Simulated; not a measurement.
**Run report: B14HN14 (charge −1), geometry relaxation (part 3 of 3)**

The same run, continued: B14HN14 (defect cell, 29 atoms in the cell, total charge −1); DFT PBE, scalar-relativistic, plane waves, PAW, no spin polarisation; cutoff 420 eV, 2×2×2 k-mesh, Gaussian smearing of 0.02 eV. The structure derives from a Materials Project entry. It belongs to a series of runs on one base structure; here: H interstitial, charge -1, atoms relaxed.

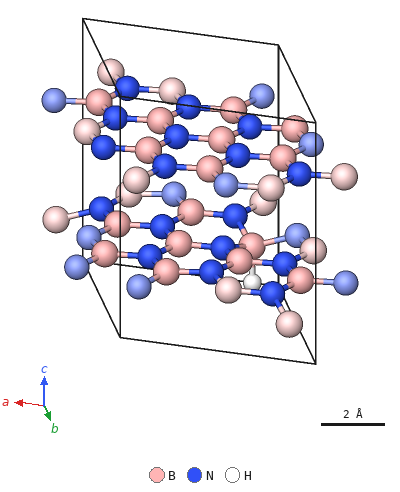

Figure 1. The geometry at step 12 of the log (ball-and-stick view of the cell of the calculation, seen at an oblique angle; neighbours outside the cell are drawn fainter).

## Trajectory as extended XYZ, continued
```
29
Lattice="6.2805 -2.1756 0.0000 -5.0244 -4.3512 0.0000 0.0000 0.0000 -8.3432" Properties=species:S:1:pos:R:3:forces:R:3 step=4 energy=-7602.28558
B    -2.5232   -2.9174   -5.9719    0.0269   0.0291  -0.0066
B    -0.0072   -2.9147   -5.9447    0.0003  -0.0001  -0.0218
B     5.0276   -2.9153   -5.9932   -0.0229  -0.0561  -0.0062
B     2.5048   -2.9171   -6.0197    0.0056   0.0123  -0.0068
B     1.2361   -0.7394   -6.0025    0.0236  -0.0423  -0.0432
B     1.2485   -5.1000   -5.9742    0.0027   0.0607   0.0031
B    -1.2637   -5.0956   -5.9795   -0.0582   0.0100  -0.0014
B    -1.2480   -3.5978   -2.3140    0.0356   0.0257   0.0049
B     1.2607   -3.6003   -2.3473   -0.0445   0.0988  -0.0086
B     0.0072   -1.4088   -2.3092    0.0074  -0.0097   0.1783
B     3.7776   -3.5980   -2.3740   -0.0004   0.0043  -0.0112
B     2.5168   -1.4201   -2.3820   -0.0008   0.0076  -0.0083
B    -3.7664   -3.6058   -2.3571    0.0759   0.0007  -0.0243
B     0.0122   -5.7809   -2.3600   -0.0717  -0.0067  -0.0238
N    -2.5069   -2.8761   -2.3275   -0.0375   0.0013  -0.0196
N     0.0063   -2.8694   -2.3005    0.0178  -0.0720  -0.0317
N     5.0229   -2.8767   -2.4327   -0.0085   0.0881  -0.0195
N     2.5181   -2.8739   -2.3665    0.0070  -0.0202   0.0226
N     1.2716   -0.7005   -2.4375    0.0089   0.0887  -0.0269
N     1.2624   -5.0455   -2.3942    0.0043  -0.0995   0.0514
N    -1.2459   -5.0493   -2.3378    0.0115  -0.0142  -0.0221
N    -1.2649   -3.6436   -5.9686    0.0099  -0.0092  -0.0005
N     1.2496   -3.6454   -5.9963   -0.0148  -0.0213   0.0307
N    -0.0080   -1.4777   -5.8804   -0.0155   0.0602   0.0294
N     3.7629   -3.6405   -6.0147    0.0042  -0.0067   0.0257
N     2.5005   -1.4666   -6.0247    0.0182   0.0163   0.0273
N    -3.7726   -3.6386   -5.9275   -0.0654  -0.0211  -0.0262
N    -0.0122   -5.8153   -5.9304    0.0704  -0.0346  -0.0382
H     0.0334   -0.3104   -0.0061    0.0101  -0.0899  -0.0264
29
Lattice="6.2805 -2.1756 0.0000 -5.0244 -4.3512 0.0000 0.0000 0.0000 -8.3432" Properties=species:S:1:pos:R:3:forces:R:3 step=6 energy=-7602.38076
B    -2.5493   -2.9754   -5.9581    0.0702   0.0184   0.0015
B    -0.0330   -2.9705   -5.9151   -0.0102  -0.0462  -0.0170
B     5.0034   -2.9761   -5.9584   -0.0859  -0.0879   0.0335
B     2.4797   -2.9738   -5.9949   -0.0123   0.0116  -0.0105
B     1.2083   -0.7992   -5.9860    0.0781  -0.0777  -0.0653
B     1.2231   -5.1561   -5.9532    0.0087   0.1145  -0.0018
B    -1.2894   -5.1537   -5.9699   -0.0972   0.0422   0.0066
B    -1.2243   -3.5128   -2.3382    0.0829   0.0499   0.0035
B     1.2799   -3.5161   -2.3551   -0.0785   0.1607  -0.0030
B     0.0296   -1.3215   -2.2728    0.0288  -0.0185   0.6374
B     3.7994   -3.5125   -2.3945   -0.0282   0.0161  -0.0106
B     2.5364   -1.3348   -2.4106    0.0105  -0.0159  -0.0060
B    -3.7418   -3.5231   -2.3973    0.1392  -0.0020  -0.0292
B     0.0308   -5.6991   -2.3981   -0.1236   0.0030  -0.0232
N    -2.4846   -2.7913   -2.3552   -0.0527  -0.0013  -0.0298
N     0.0284   -2.7879   -2.3024    0.0111  -0.1624  -0.1237
N     5.0426   -2.7913   -2.4494   -0.0276   0.1616  -0.0307
N     2.5383   -2.7902   -2.3863    0.0181  -0.0158   0.0289
N     1.2948   -0.6143   -2.4635    0.0278   0.1761  -0.0601
N     1.2836   -4.9650   -2.4013    0.0130  -0.1407   0.0882
N    -1.2250   -4.9652   -2.3756    0.0153  -0.0158  -0.0338
N    -1.2903   -3.7014   -5.9498    0.0026  -0.0113  -0.0218
N     1.2238   -3.7018   -5.9691   -0.0097  -0.0262   0.0210
N    -0.0340   -1.5354   -5.8367   -0.0443   0.0913   0.0303
N     3.7373   -3.6989   -5.9886    0.0167   0.0074   0.0267
N     2.4755   -1.5240   -6.0070    0.0211   0.0123   0.0352
N    -3.8003   -3.6969   -5.9271   -0.0741  -0.0233  -0.0622
N    -0.0356   -5.8744   -5.9291    0.0822  -0.0633  -0.0832
H     0.0927   -0.6781   -0.0314    0.0182  -0.1562  -0.3011
29
Lattice="6.2805 -2.1756 0.0000 -5.0244 -4.3512 0.0000 0.0000 0.0000 -8.3432" Properties=species:S:1:pos:R:3:forces:R:3 step=9 energy=-7603.08596
B    -2.5619   -2.9898   -5.9711    0.0977   0.0348   0.0344
B    -0.0478   -2.9850   -5.9295   -0.0002  -0.1765   0.0338
B     4.9851   -2.9917   -5.9437   -0.1387  -0.0475   0.1322
B     2.4649   -2.9881   -5.9928   -0.0094  -0.0244   0.0298
B     1.1977   -0.8157   -5.9750    0.1352  -0.0613   0.3016
B     1.2087   -5.1679   -5.9648   -0.0268   0.1145   0.0386
B    -1.3046   -5.1673   -5.9796   -0.0419   0.0562   0.0329
B    -1.2051   -3.4685   -2.3370    0.2785   0.1234   0.0105
B     1.2892   -3.4723   -2.3356   -0.2813   0.1645   0.0310
B     0.0463   -1.2751   -2.0623    0.0689   0.1009   2.4336
B     3.8146   -3.4669   -2.3705    0.1500   0.1636   0.0104
B     2.5469   -1.2904   -2.3983   -0.1301   0.1167  -0.0064
B    -3.7235   -3.4819   -2.3850    0.1435  -0.2039  -0.0229
B     0.0413   -5.6592   -2.3848   -0.1136  -0.2071  -0.0238
N    -2.4687   -2.7476   -2.3486   -0.0950   0.0089  -0.0259
N     0.0427   -2.7496   -2.2672    0.0002  -0.7394  -0.4145
N     5.0580   -2.7476   -2.3851   -0.5402   0.3986  -0.3105
N     2.5508   -2.7471   -2.3673    0.0605  -0.0442   0.0084
N     1.3065   -0.5698   -2.4149    0.5238   0.4275  -0.3338
N     1.2974   -4.9259   -2.3722    0.0422  -0.0201   0.0595
N    -1.2120   -4.9223   -2.3923   -0.0073  -0.0111  -0.0721
N    -1.3042   -3.7157   -5.9620   -0.0069   0.0146  -0.0600
N     1.2090   -3.7154   -5.9748   -0.0187   0.0129  -0.0172
N    -0.0495   -1.5473   -5.8485    0.0616   0.3037  -0.3737
N     3.7220   -3.7137   -5.9856    0.0166  -0.0070  -0.0021
N     2.4624   -1.5387   -6.0057   -0.0545   0.0298  -0.0224
N    -3.8153   -3.7122   -5.9585   -0.1180  -0.1502  -0.1817
N    -0.0490   -5.8897   -5.9530    0.0908  -0.0901  -0.1239
H     0.0980   -1.0784   -0.4092   -0.0870  -0.2874  -1.1654
29
Lattice="6.2805 -2.1756 0.0000 -5.0244 -4.3512 0.0000 0.0000 0.0000 -8.3432" Properties=species:S:1:pos:R:3:forces:R:3 step=12 energy=-7603.71526
B    -2.5574   -2.9622   -6.0444    0.0006   0.0031  -0.0030
B    -0.0447   -2.9588   -6.0288   -0.0018   0.0118  -0.0057
B     4.9824   -2.9632   -6.0310    0.0024  -0.0080  -0.0046
B     2.4673   -2.9615   -6.0444   -0.0022   0.0045  -0.0034
B     1.2081   -0.7875   -6.0338   -0.0012  -0.0099  -0.0061
B     1.2111   -5.1381   -6.0455    0.0007   0.0027  -0.0078
B    -1.3010   -5.1377   -6.0443    0.0004  -0.0004   0.0016
B    -1.1965   -3.4819   -2.3027   -0.0446   0.0034   0.0079
B     1.2813   -3.4906   -2.2671    0.0377  -0.0024   0.0115
B     0.0444   -1.3016   -1.7932    0.0094   0.0017   0.1541
B     3.8146   -3.4708   -2.2849   -0.0196  -0.0436  -0.0084
B     2.5422   -1.2985   -2.3274    0.0227  -0.0259  -0.0256
B    -3.7145   -3.4985   -2.2912   -0.0167   0.0047  -0.0121
B     0.0368   -5.6793   -2.3180    0.0174   0.0200   0.0039
N    -2.4650   -2.7560   -2.2886    0.0166   0.0038   0.0005
N     0.0428   -2.7826   -2.2087   -0.0020   0.0280  -0.0940
N     5.0474   -2.7536   -2.2591    0.0858   0.0057   0.0352
N     2.5463   -2.7597   -2.2926   -0.0118   0.0101   0.0099
N     1.3147   -0.5755   -2.2792   -0.0822  -0.0217   0.0867
N     1.2998   -4.9454   -2.2848   -0.0011   0.0082  -0.0169
N    -1.2131   -4.9361   -2.3911   -0.0121  -0.0163  -0.0268
N    -1.3008   -3.6870   -6.0468   -0.0040   0.0000  -0.0020
N     1.2113   -3.6871   -6.0468   -0.0010   0.0000   0.0020
N    -0.0452   -1.5119   -6.0070   -0.0030  -0.0118   0.0357
N     3.7233   -3.6871   -6.0472    0.0047  -0.0003  -0.0008
N     2.4670   -1.5113   -6.0487    0.0032  -0.0004   0.0043
N    -3.8135   -3.6872   -6.0500    0.0058   0.0113   0.0115
N    -0.0449   -5.8629   -6.0481   -0.0051   0.0064   0.0066
H     0.0558   -1.2670   -0.5193    0.0012   0.0146  -0.1511
29
Lattice="6.2805 -2.1756 0.0000 -5.0244 -4.3512 0.0000 0.0000 0.0000 -8.3432" Properties=species:S:1:pos:R:3:forces:R:3 step=14 energy=-7603.71972
B    -2.5560   -2.9467   -6.0302   -0.0007   0.0004   0.0008
B    -0.0437   -2.9433   -6.0138    0.0001   0.0014   0.0006
B     4.9836   -2.9480   -6.0151   -0.0004   0.0016   0.0007
B     2.4684   -2.9461   -6.0302    0.0003   0.0008   0.0010
B     1.2093   -0.7724   -6.0165    0.0012   0.0012   0.0001
B     1.2123   -5.1225   -6.0302    0.0001   0.0011  -0.0002
B    -1.2998   -5.1223   -6.0291    0.0001   0.0006   0.0004
B    -1.1979   -3.4938   -2.3310   -0.0027  -0.0028  -0.0007
B     1.2817   -3.5014   -2.2930    0.0021  -0.0027  -0.0007
B     0.0422   -1.3211   -1.7978    0.0008   0.0009  -0.0117
B     3.8152   -3.4831   -2.2956   -0.0028  -0.0010   0.0010
B     2.5416   -1.3105   -2.3349    0.0028  -0.0014   0.0011
B    -3.7161   -3.5105   -2.2968   -0.0003   0.0015   0.0007
B     0.0370   -5.6905   -2.3325   -0.0011   0.0018  -0.0008
N    -2.4655   -2.7681   -2.3051    0.0033   0.0009   0.0008
N     0.0423   -2.7925   -2.2532    0.0002   0.0094   0.0032
N     5.0487   -2.7643   -2.2590    0.0088  -0.0059   0.0036
N     2.5467   -2.7713   -2.3052   -0.0030   0.0007   0.0000
N     1.3139   -0.5872   -2.2629   -0.0088  -0.0065   0.0038
N     1.2994   -4.9558   -2.3040   -0.0003  -0.0045  -0.0010
N    -1.2144   -4.9486   -2.4157   -0.0004  -0.0020  -0.0006
N    -1.2997   -3.6716   -6.0336    0.0013   0.0017  -0.0001
N     1.2124   -3.6716   -6.0333   -0.0007   0.0015  -0.0002
N    -0.0440   -1.4966   -5.9890    0.0000   0.0003   0.0022
N     3.7246   -3.6717   -6.0339    0.0012   0.0012   0.0003
N     2.4682   -1.4960   -6.0331   -0.0007   0.0011  -0.0001
N    -3.8121   -3.6717   -6.0336   -0.0003   0.0004  -0.0001
N    -0.0438   -5.8475   -6.0327    0.0005  -0.0002  -0.0005
H     0.0454   -1.3141   -0.5339   -0.0001  -0.0015  -0.0037
29
Lattice="6.2805 -2.1756 0.0000 -5.0244 -4.3512 0.0000 0.0000 0.0000 -8.3432" Properties=species:S:1:pos:R:3:forces:R:3 step=17 energy=-7603.72093
B    -2.5374   -2.8636   -6.0171    0.0017   0.0012  -0.0025
B    -0.0252   -2.8599   -6.0014   -0.0024  -0.0073  -0.0036
B     5.0019   -2.8650   -6.0012   -0.0048  -0.0005  -0.0004
B     2.4867   -2.8631   -6.0169    0.0000  -0.0026  -0.0016
B     1.2278   -0.6894   -6.0023    0.0027  -0.0015   0.0033
B     1.2306   -5.0392   -6.0177   -0.0006   0.0047   0.0020
B    -1.2815   -5.0390   -6.0168    0.0008   0.0016   0.0012
B    -1.2147   -3.5704   -2.3450   -0.0024  -0.0085   0.0055
B     1.2649   -3.5784   -2.3087    0.0015   0.0054   0.0058
B     0.0248   -1.4001   -1.8098    0.0012   0.0051  -0.0037
B     3.7982   -3.5595   -2.3060   -0.0012  -0.0077  -0.0080
B     2.5243   -1.3871   -2.3430    0.0084   0.0016  -0.0103
B    -3.7330   -3.5872   -2.3073   -0.0047  -0.0018  -0.0043
B     0.0200   -5.7675   -2.3448    0.0027   0.0039   0.0065
N    -2.4824   -2.8446   -2.3168    0.0034   0.0032   0.0033
N     0.0258   -2.8690   -2.2721   -0.0080  -0.0015  -0.0003
N     5.0322   -2.8411   -2.2693   -0.0049   0.0017   0.0035
N     2.5298   -2.8479   -2.3167   -0.0052   0.0022   0.0055
N     1.2965   -0.6638   -2.2702    0.0068  -0.0047   0.0073
N     1.2825   -5.0326   -2.3189    0.0002  -0.0024   0.0042
N    -1.2316   -5.0255   -2.4258   -0.0027  -0.0006  -0.0050
N    -1.2812   -3.5884   -6.0214   -0.0003   0.0020   0.0042
N     1.2308   -3.5885   -6.0211    0.0001   0.0024   0.0013
N    -0.0255   -1.4130   -5.9752    0.0017   0.0021  -0.0090
N     3.7430   -3.5887   -6.0203    0.0024   0.0014  -0.0007
N     2.4866   -1.4128   -6.0206   -0.0010   0.0005  -0.0006
N    -3.7938   -3.5886   -6.0214    0.0003  -0.0012  -0.0006
N    -0.0254   -5.7644   -6.0213    0.0030  -0.0016   0.0012
H     0.0254   -1.4024   -0.5456    0.0013   0.0032  -0.0043
```

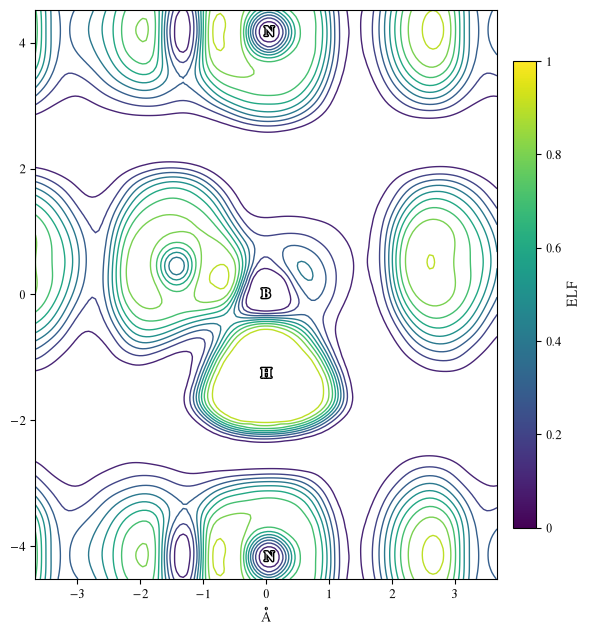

Figure 2. ELF on the (100) plane of the calculation cell. Atoms in the plane: B, N and H. B–H (1.26 Å): the ELF climbs to about 1 towards the hydrogen, as it does in any bond to H (a covalent bond by its length). The plotted fields are those of the smooth pseudo-waves, so they aren't physical inside the PAW spheres.

## Key numbers

```csv
quantity,value
outcome,converged
electrons treated,114
free energy,−7603.7209 eV
Fermi energy,5.429 eV
gap on the k-point mesh,2.38 eV
final volume,319.20 Å³
largest force (length of the vector) at the end,0.013 eV/Å
wall time,62 s (CPU time 4 min)
peak memory,0.97 GiB
```

## Notes

The cell is charged and computed with a neutralising background, so its energy and pressure depend on the cell and aren't those of a real crystal.
